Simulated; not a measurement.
Structure data:

```yaml
crystal:
  lattice:
    - [3.27010, 0.00000, 0.00000]
    - [-1.63505, 2.83199, 0.00000]
    - [0.00000, 0.00000, 35.78212]
  atoms:
    - { symbol: W, position: [0.66667, 0.33333, 0.40777] }
    - { symbol: W, position: [0.66667, 0.33333, 0.77723] }
    - { symbol: W, position: [0.33333, 0.66667, 0.22277] }
    - { symbol: W, position: [0.33333, 0.66667, 0.59223] }
    - { symbol: Se, position: [0.33333, 0.66667, 0.45458] }
    - { symbol: Se, position: [0.33333, 0.66667, 0.82397] }
    - { symbol: Se, position: [0.66667, 0.33333, 0.26958] }
    - { symbol: Se, position: [0.66667, 0.33333, 0.63904] }
    - { symbol: Se, position: [0.33333, 0.66667, 0.36096] }
    - { symbol: Se, position: [0.33333, 0.66667, 0.73042] }
    - { symbol: Se, position: [0.66667, 0.33333, 0.17603] }
    - { symbol: Se, position: [0.66667, 0.33333, 0.54542] }
```

Q: Characterise the structure given above.

A: Its composition is WSe$_{2}$. Cell content 4 W, 8 Se; Z = 4. Around each W lie six Se in a trigonal prismatic arrangement at 2.52 Å. Se sits among three W in a trigonal pyramidal arrangement at 2.52 Å. Some metal-metal contacts may not be counted. The contacts within bonding distance build WSe2 layers parallel to (001).

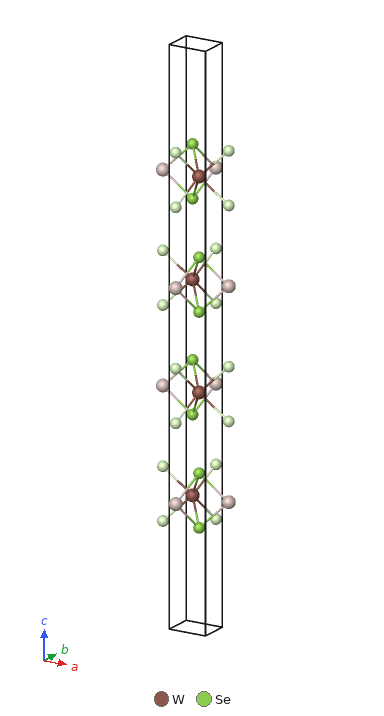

Crystal structure, ball-and-stick style, seen slightly off an axis. The wireframe shows the simulation cell. The bonded neighbours beyond the faces are included, in fainter colours.

The structure was taken from a structure listed in the Materials Project. Relaxation method: DFT, PBEsol, plane waves, PAW.

The PBEsol relaxation behind this (12 atoms in its input) took 62 s of wall time on 4 threads of Arm Neoverse V1, with a peak memory of 1.3 GiB. Launch command: `dft run input.yaml --threads 4 --pin off --max-ram 4608MiB --backend cpu --events-out ev --progress --plain --runs-dir out`. The host was shared with other jobs. The program was a development build.
